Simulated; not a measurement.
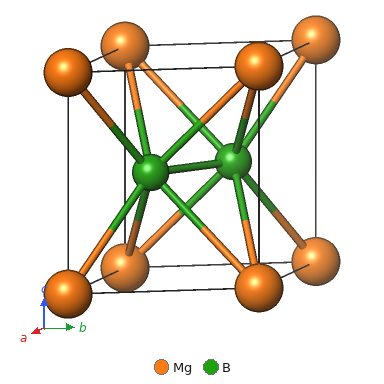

System: MgB₂, space group P6/mmm (No. 191). The picture shows the conventional cell.

Structure:
```
Mg B
1.0
     3.08500    0.00000    0.00000
    -1.54250    2.67169    0.00000
     0.00000    0.00000    3.52300
Mg B
1 2
Direct
  0.00000 0.00000 0.00000
  0.66667 0.33333 0.50000
  0.33333 0.66667 0.50000
```

Method: all-electron LAPW DFT, no spin polarisation; energies at scaled volumes of the given cell, shape and fractions fixed, counted from the fit's minimum, third-order Birch-Murnaghan fit. Level: PBE.

- k mesh: 10×10×8
- occupations: Fermi–Dirac
- smearing width: 0.05 eV
- potentials: all electron LAPW, scalar relativistic
- program settings: basis error eV/atom 0.001

Predict the energy and pressure against volume. The volume takes the values 9.10, 9.29, 9.49, 9.68, 9.87, 10.07, 10.26 Å³/atom.

A third-order Birch–Murnaghan fit gives V0 = 9.62 Å³/atom, B0 = 152 GPa and B′ = 3.6. The energy is 14.48 meV/atom at volume 9.10 Å³/atom and 18.42 meV/atom at 10.26 Å³/atom; the lowest computed point is at volume 9.68 Å³/atom (0.18 meV/atom), and no other minimum shows. The pressure falls from 9.33 GPa at volume 9.10 Å³/atom to −8.74 GPa at 10.26 Å³/atom, and changes sign near 9.62 Å³/atom.

```
volume (Å³/atom)  energy (meV/atom)  pressure (GPa)
            9.10              14.48            9.33
            9.29               5.52            5.58
            9.49               0.88            2.16
            9.68               0.18           -0.95
            9.87               3.08           -3.79
           10.07               9.26           -6.38
           10.26              18.42           -8.74
```

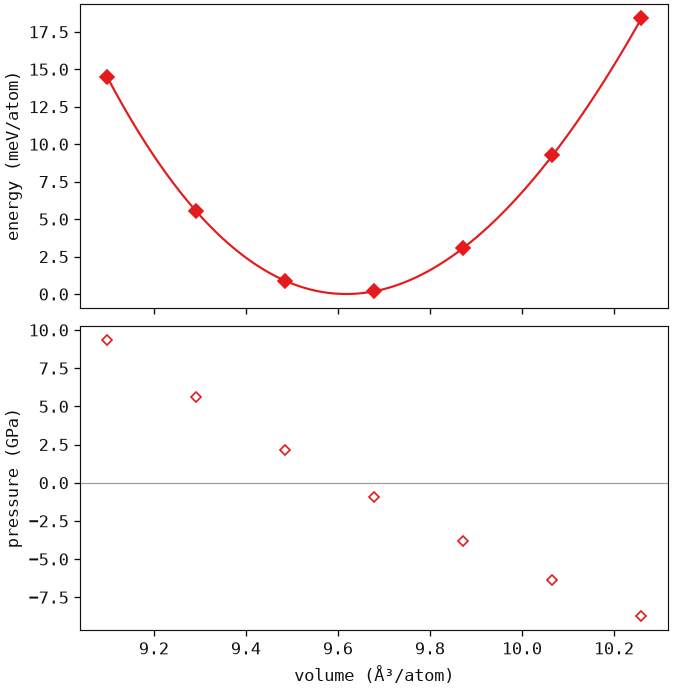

Note: the atomic fractions, and in a volume scan the shape, are frozen while scaling, which makes layered, chain and framework solids too stiff.

Timing: the PBE equation of state behind this (3 atoms in its input) took 25 s of wall time on 2 threads of Intel Xeon 6975P-C (Granite Rapids). The host was shared with other jobs. The program was a development build.
